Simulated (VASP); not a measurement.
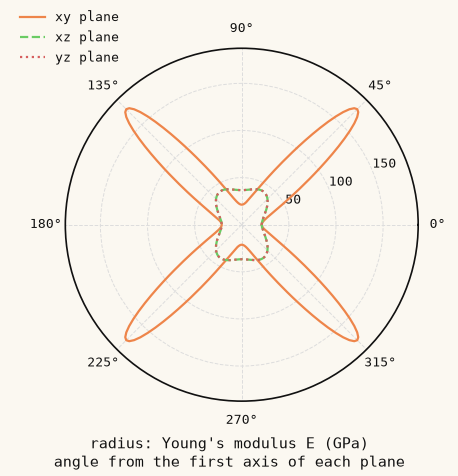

Plotted: Young's modulus as a function of direction in the xy, xz and yz planes.

Calculation (VASP 6.6.1): plane-wave DFT, no spin polarisation; elastic constants in Voigt order on the axes of the given cell. Level: PBEsol.

For which of these solids was it computed?
A. TiAs, P6_3/mmc (No. 194), 17.1 Å³/atom
B. HfB, Fm-3m (No. 225), 13.7 Å³/atom
C. SnO, P4/nmm (No. 129), 17.2 Å³/atom

Answer. C, SnO: E along x, y, z: 21.2, 21.2, 36.7 GPa. The others give: HfB, E along x, y, z: 406, 406, 406 GPa; TiAs, E along x, y, z: 130, 130, 136 GPa.

Cost: 3 timed runs behind this (PBEsol elastic-constant; inputs of 2 to 4 atoms) took 2.6 to 11 min of wall time each, on one MPI rank of AMD EPYC 9R45 (Zen 5) or Intel Xeon 6975P-C (Granite Rapids). The hosts were shared with other jobs.
